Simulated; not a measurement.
# Single-point calculation of Ni5Ge3 (part 2 of 2)

The same run, continued: Ni5Ge3 (C2, 16 atoms in the cell); DFT r2SCAN, scalar-relativistic, plane waves, PAW, spin-polarised; cutoff 500 eV, 4×4×4 k-mesh, Gaussian smearing of 0.1 eV, collinear spins. The structure derives from a Materials Project entry.

## Output, continued
```
--- Forces (eV/Å), atoms counted from 1 ---
  atom   1  Ni     0.00862350     0.08611369     0.08113748
  atom   2  Ni    -0.00862350     0.08611369    -0.08113748
  atom   3  Ni    -0.05994654    -0.03875093    -0.05333641
  atom   4  Ni     0.05994654    -0.03875093     0.05333641
  atom   5  Ni     0.03141538    -0.05488332     0.07551384
  atom   6  Ni    -0.03141538    -0.05488332    -0.07551384
  atom   7  Ni    -0.06059960     0.12084707    -0.04493653
  atom   8  Ni     0.06059960     0.12084707     0.04493653
  atom   9  Ni     0.05335437    -0.05146364    -0.00378522
  atom  10  Ni    -0.05335437    -0.05146364     0.00378522
  atom  11  Ge     0.00000000    -0.10247066    -0.00000000
  atom  12  Ge     0.13981116     0.08368799     0.04244745
  atom  13  Ge    -0.13981116     0.08368799    -0.04244745
  atom  14  Ge    -0.00000000     0.19211042     0.00000000
  atom  15  Ge    -0.07300890    -0.19036994    -0.02912573
  atom  16  Ge     0.07300890    -0.19036994     0.02912573
  max |Σ_I F_I| component: 1.57e-6 eV/Å
--- Stress (GPa, compression-positive) ---
       -5.468150      -0.000000       0.338956
       -0.000000      -4.198038       0.000000
        0.338956       0.000000      -3.542606
  P = ⅓ Tr σ = -4.4029 GPa (-44.029 kbar)
--- Band table (eV; the first three rows and the last of 48) ---
  k-point 0 ↑: bands = ["-90.4045", "-90.4042", "-90.3819", "-90.3812", "-90.3602", "-90.3567", "-90.3027", "-90.2983", "-90.2536", "-90.2535", "-49.4261", "-49.4247", "-49.3905", "-49.3884", "-49.3776", "-49.3714", "-49.3682", "-49.3649", "-49.3623", "-49.3362", "-49.3175", "-49.2906", "-49.2869", "-49.2744", "-49.2728", "-49.2714", "-49.2655", "-49.2578", "-49.2549", "-49.2488", "-49.2369", "-49.2368", "-49.2300", "-49.2246", "-49.2186", "-49.2068", "-49.1901", "-49.1870", "-49.0669", "-49.0646",
      "-8.9138", "-8.9089", "-8.9086", "-8.9063", "-8.9059", "-8.9034", "-8.9000", "-8.8978", "-8.8893", "-8.8878", "-8.8798", "-8.8763", "-8.8732", "-8.8713", "-8.8680", "-8.8651", "-8.8612", "-8.8563", "-8.8555", "-8.8537", "-8.8524", "-8.8476", "-8.8449", "-8.8427", "-8.8389", "-8.8378", "-8.8302", "-8.8292", "-8.8199", "-8.8181", "3.3183", "6.8925", "6.8960", "6.9380", "6.9400", "7.7037", "10.1688", "10.2558", "10.2618", "10.5337",
      "10.5579", "10.7576", "10.7968", "11.7192", "11.9640", "12.0687", "12.1441", "12.7580", "12.7879", "12.9954", "13.1875", "13.2427", "13.3471", "13.3605", "13.3681", "13.5117", "13.5519", "13.5698", "13.8409", "13.8592", "13.9116", "13.9181", "14.0845", "14.1302", "14.1671", "14.1849", "14.3881", "14.4543", "14.5808", "14.8830", "14.8951", "14.9166", "14.9505", "14.9770", "14.9831", "14.9986", "15.0518", "15.0932", "15.1412", "15.2222",
      "15.2338", "15.2955", "15.3207", "15.3559", "15.3634", "15.4405", "15.4440", "15.4679", "15.6636", "15.8685", "16.2619", "16.2974", "16.3993", "16.4346", "16.5901", "19.3103", "19.4940", "19.6569", "19.7050", "19.8193", "20.1633", "20.2993", "20.3718", "20.8761", "21.5544", "22.1177", "22.2665", "22.3801", "23.5052", "23.5526", "25.0265", "25.1997", "25.3283", "25.4664", "25.4790", "25.6171", "25.9894", "26.0827", "26.1376", "26.2654",
      "26.3141", "26.3680", "26.7537", "26.9511", "27.0138", "27.2836", "27.4332", "27.9617", "28.0813", "28.2090", "28.6073"]
  k-point 1 ↑: bands = ["-90.4045", "-90.4042", "-90.3818", "-90.3812", "-90.3602", "-90.3567", "-90.3027", "-90.2983", "-90.2536", "-90.2535", "-49.4258", "-49.4248", "-49.3903", "-49.3888", "-49.3765", "-49.3717", "-49.3693", "-49.3670", "-49.3604", "-49.3362", "-49.3161", "-49.2920", "-49.2854", "-49.2766", "-49.2740", "-49.2694", "-49.2646", "-49.2573", "-49.2542", "-49.2498", "-49.2384", "-49.2364", "-49.2286", "-49.2251", "-49.2179", "-49.2074", "-49.1903", "-49.1871", "-49.0666", "-49.0650",
      "-8.9139", "-8.9090", "-8.9087", "-8.9072", "-8.9053", "-8.9035", "-8.8971", "-8.8962", "-8.8892", "-8.8868", "-8.8813", "-8.8786", "-8.8760", "-8.8721", "-8.8676", "-8.8643", "-8.8621", "-8.8570", "-8.8561", "-8.8527", "-8.8509", "-8.8470", "-8.8448", "-8.8433", "-8.8405", "-8.8378", "-8.8293", "-8.8279", "-8.8195", "-8.8177", "3.6393", "5.9054", "6.6918", "6.9519", "7.1764", "7.5478", "9.6728", "10.1093", "10.4504", "10.5264",
      "10.6191", "11.6818", "11.6942", "11.9655", "12.1038", "12.1406", "12.5044", "12.6857", "12.7348", "12.8902", "13.2076", "13.2282", "13.2643", "13.3830", "13.4105", "13.4931", "13.5429", "13.6336", "13.7797", "13.8719", "13.9276", "13.9879", "14.0344", "14.1211", "14.1815", "14.3073", "14.3727", "14.4166", "14.6373", "14.6911", "14.7448", "14.8638", "14.8865", "14.9311", "14.9674", "15.0085", "15.0774", "15.0997", "15.1235", "15.1680",
      "15.2265", "15.2465", "15.3264", "15.3464", "15.4336", "15.4557", "15.5470", "15.6349", "15.7568", "15.9154", "16.4103", "16.4826", "16.5961", "16.7755", "16.8999", "17.6557", "17.6985", "18.7088", "19.5502", "19.7799", "20.3062", "20.5749", "20.7340", "21.3744", "21.6985", "21.9680", "22.7071", "22.7536", "23.2344", "23.2882", "23.8357", "23.9541", "24.1636", "24.3171", "24.8650", "24.8662", "25.2104", "25.2473", "25.6006", "25.7619",
      "25.9314", "27.7053", "27.8080", "28.1282", "28.3933", "28.5382", "28.7693", "28.9302", "29.0544", "29.1262", "29.6834"]
  k-point 2 ↑: bands = ["-90.4044", "-90.4043", "-90.3817", "-90.3813", "-90.3602", "-90.3567", "-90.3027", "-90.2983", "-90.2536", "-90.2535", "-49.4254", "-49.4251", "-49.3901", "-49.3892", "-49.3752", "-49.3716", "-49.3706", "-49.3689", "-49.3594", "-49.3361", "-49.3148", "-49.2935", "-49.2825", "-49.2801", "-49.2748", "-49.2673", "-49.2640", "-49.2572", "-49.2529", "-49.2514", "-49.2378", "-49.2376", "-49.2269", "-49.2262", "-49.2172", "-49.2080", "-49.1905", "-49.1872", "-49.0658", "-49.0657",
      "-8.9141", "-8.9090", "-8.9081", "-8.9075", "-8.9047", "-8.9044", "-8.8952", "-8.8934", "-8.8876", "-8.8839", "-8.8838", "-8.8809", "-8.8800", "-8.8773", "-8.8642", "-8.8626", "-8.8621", "-8.8597", "-8.8558", "-8.8531", "-8.8495", "-8.8472", "-8.8451", "-8.8431", "-8.8409", "-8.8380", "-8.8284", "-8.8272", "-8.8192", "-8.8172", "4.5350", "4.5938", "6.7171", "6.7484", "7.3359", "7.3599", "9.5666", "9.5913", "10.7082", "10.8363",
      "11.4185", "11.4709", "12.1285", "12.1407", "12.2478", "12.3253", "12.7491", "12.7742", "12.9704", "12.9963", "13.0825", "13.1173", "13.1768", "13.2066", "13.5107", "13.5512", "13.5909", "13.6654", "13.7845", "13.8604", "13.9321", "13.9423", "14.0673", "14.0886", "14.1817", "14.2469", "14.3566", "14.3589", "14.6328", "14.6663", "14.8223", "14.8309", "14.8408", "14.8763", "15.0070", "15.0165", "15.0216", "15.0463", "15.0998", "15.1057",
      "15.2943", "15.3188", "15.3497", "15.3896", "15.5207", "15.5476", "15.6076", "15.6830", "15.8743", "15.9234", "16.4114", "16.4610", "16.5903", "16.7327", "17.4748", "17.5925", "18.2081", "18.2393", "18.8791", "18.9199", "19.3659", "19.3763", "20.5954", "20.7001", "21.9610", "22.0200", "22.4569", "22.5462", "22.9677", "23.0193", "23.5283", "23.5912", "24.0364", "24.0691", "24.3234", "24.3993", "25.0348", "25.0543", "26.6311", "26.7526",
      "27.5211", "27.6499", "28.4683", "28.6741", "28.9121", "28.9524", "29.7673", "29.7776", "30.1078", "30.2083", "30.4603"]
  k-point 23 ↓: bands = ["-90.4045", "-90.4042", "-90.3818", "-90.3812", "-90.3606", "-90.3564", "-90.3028", "-90.2982", "-90.2536", "-90.2535", "-49.4258", "-49.4252", "-49.3894", "-49.3894", "-49.3758", "-49.3737", "-49.3711", "-49.3693", "-49.3579", "-49.3356", "-49.3121", "-49.2920", "-49.2850", "-49.2821", "-49.2689", "-49.2671", "-49.2643", "-49.2581", "-49.2555", "-49.2528", "-49.2356", "-49.2351", "-49.2285", "-49.2246", "-49.2196", "-49.2092", "-49.1895", "-49.1875", "-49.0658", "-49.0658",
      "-8.9131", "-8.9109", "-8.9092", "-8.9066", "-8.9026", "-8.9019", "-8.8952", "-8.8908", "-8.8858", "-8.8858", "-8.8856", "-8.8832", "-8.8830", "-8.8772", "-8.8664", "-8.8639", "-8.8603", "-8.8595", "-8.8557", "-8.8554", "-8.8511", "-8.8497", "-8.8476", "-8.8444", "-8.8331", "-8.8323", "-8.8300", "-8.8293", "-8.8175", "-8.8163", "4.7759", "4.7792", "6.6270", "6.6778", "6.8025", "6.8357", "9.7321", "9.8509", "11.0977", "11.1288",
      "11.3819", "11.3872", "12.2989", "12.3184", "12.3823", "12.4498", "12.5831", "12.6120", "12.8598", "12.8778", "12.9106", "12.9389", "13.1638", "13.2463", "13.6062", "13.6395", "13.6691", "13.6876", "13.8184", "13.8316", "13.9570", "13.9616", "14.1357", "14.1405", "14.2967", "14.3502", "14.5050", "14.5747", "14.6852", "14.7115", "14.7609", "14.8117", "14.8401", "14.8542", "14.9245", "14.9406", "15.0339", "15.0484", "15.0718", "15.1555",
      "15.1900", "15.2092", "15.2716", "15.2992", "15.3175", "15.3488", "15.3822", "15.4313", "15.7037", "15.7677", "16.5743", "16.6279", "16.7013", "16.7136", "18.0754", "18.1666", "18.6678", "18.6835", "18.9736", "19.0188", "20.1321", "20.1482", "20.1776", "20.1932", "21.6000", "21.7170", "21.7210", "21.8004", "22.1305", "22.1795", "22.2630", "22.2795", "24.7783", "24.7949", "25.0879", "25.1389", "25.2177", "25.3830", "25.8382", "25.8722",
      "27.4048", "27.4284", "27.6020", "27.7357", "27.7962", "27.8700", "30.3832", "30.4458", "30.7048", "30.7124", "31.9188"]
--- Löwdin populations: 16 sites ---
  site symbol       q [e]    m [muB]
     0     Ni     17.5371     0.0000
     1     Ni     17.5371     0.0000
     2     Ni     17.5257     0.0000
     3     Ni     17.5257     0.0000
     4     Ni     17.5353     0.0000
     5     Ni     17.5353     0.0000
     6     Ni     17.5387    -0.0000
     7     Ni     17.5387    -0.0000
     8     Ni     17.5323    -0.0000
     9     Ni     17.5323    -0.0000
    10     Ge     14.5254    -0.0000
    11     Ge     14.4733     0.0000
    12     Ge     14.4733     0.0000
    13     Ge     14.5193    -0.0000
    14     Ge     14.4806     0.0000
    15     Ge     14.4806     0.0000
  spilling = 0.006476 (of n_electrons = 264.000000)
```

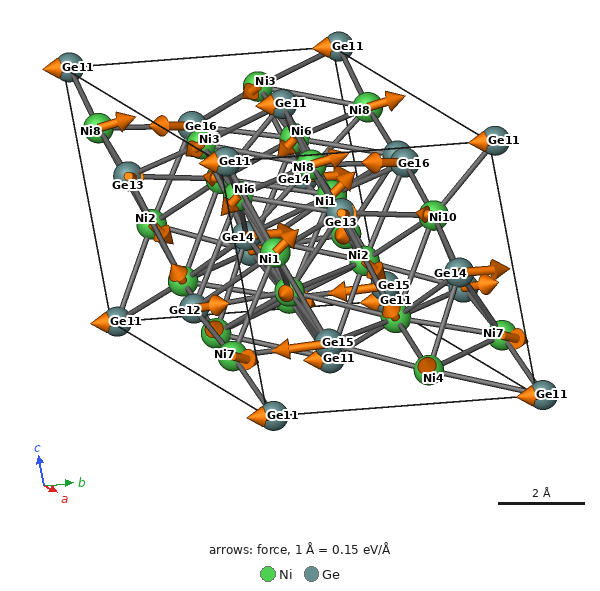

*Forces on the atoms as orange arrows (ball-and-stick view of the cell 2 times as large as that of the calculation, set on its symmetry axes, seen slightly off an axis; atoms are numbered from 1 in the order of the input).*

The largest act on Ge15, Ge16 (0.21 eV/Å); Ge14 (0.19 eV/Å); Ge12, Ge13 (0.17 eV/Å); Ni7, Ni8 (0.14 eV/Å), among others. The geometry is not a stationary point of this energy.

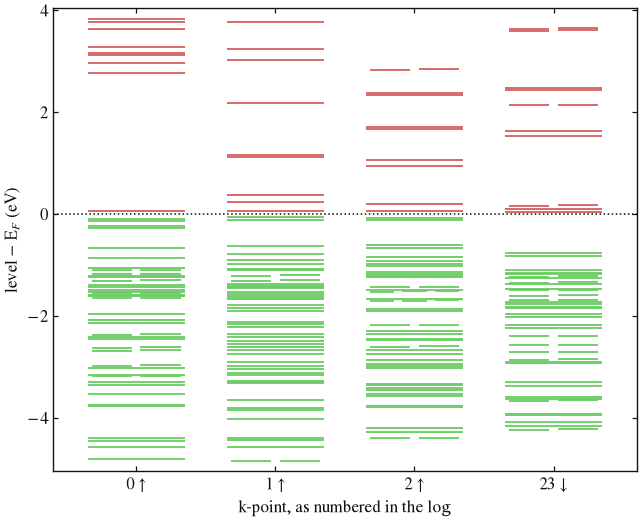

*Kohn–Sham levels near the Fermi level (dotted) at the few k-points that the log prints; levels within 0.02 eV of each other stand side by side.*

The system is metallic on the full mesh.

The run was set up as follows.

## Input
```yaml
crystal:
  lattice:
    - [5.44409, -3.36078, 0.0]
    - [5.44409, 3.36078, 0.0]
    - [-3.332607, 0.0, 5.422839]
  atoms:
    - { symbol: Ni, position: [0.748547, 0.10535, 0.602685], spin: 2.0 }
    - { symbol: Ni, position: [0.89465, 0.251453, 0.397315], spin: 2.0 }
    - { symbol: Ni, position: [0.415329, 0.737157, 0.900573], spin: 2.0 }
    - { symbol: Ni, position: [0.262843, 0.584671, 0.099427], spin: 2.0 }
    - { symbol: Ni, position: [0.075129, 0.410971, 0.23702], spin: 2.0 }
    - { symbol: Ni, position: [0.589029, 0.924871, 0.76298], spin: 2.0 }
    - { symbol: Ni, position: [0.828937, 0.83033, 0.173941], spin: 2.0 }
    - { symbol: Ni, position: [0.16967, 0.171063, 0.826059], spin: 2.0 }
    - { symbol: Ni, position: [0.33831, 0.004416, 0.342001], spin: 2.0 }
    - { symbol: Ni, position: [0.995584, 0.66169, 0.657999], spin: 2.0 }
    - { symbol: Ge, position: [0.977537, 0.022463, 0.0] }
    - { symbol: Ge, position: [0.664018, 0.632009, 0.294742] }
    - { symbol: Ge, position: [0.367991, 0.335982, 0.705258] }
    - { symbol: Ge, position: [0.199264, 0.800736, 0.5] }
    - { symbol: Ge, position: [0.492864, 0.197702, 0.199919] }
    - { symbol: Ge, position: [0.802298, 0.507136, 0.800081] }
basis:
  ecutwfc: 500
kpoints:
  mp_grid: { grid: [4, 4, 4] }
hamiltonian:
  xc: r2scan
scf:
  occupations: { method: gaussian, width: 0.1 }
  lower_state_search: "off"
output:
  forces: true
  stress: true
  eigenvalues: true
  populations: true
magnetization:
  spin_polarized: true
```

Run as:
```bash
dft run input.yaml --threads 4 --pin off --max-ram 10240MiB --backend cpu --events-out ev --progress --plain --runs-dir out
```

## Results in brief

| quantity | value |
| --- | --- |
| outcome | converged |
| space group (tolerance 0.01 Å) | C2 (5) |
| electrons treated | 264 |
| free energy | −84274.6049 eV |
| Fermi energy | 16.540 eV |
| gap on the k-point mesh | none (metallic) |
| net moment of the cell | 0.00 μB |
| integrated absolute moment | 0.00 μB |
| pressure | −4.40 GPa |
| largest force (length of the vector) | 0.206 eV/Å |
| hardware | 4 threads of Intel Xeon @ 2.50GHz (Skylake/Cascade Lake), 189 GiB of memory available, shared host |
| wall time | 11 min (CPU time 35 min) |
| peak memory | 2.4 GiB |

The electronic state found may not be the lowest one. The program warns: starting moments were lost or changed; no lower state was ruled out.
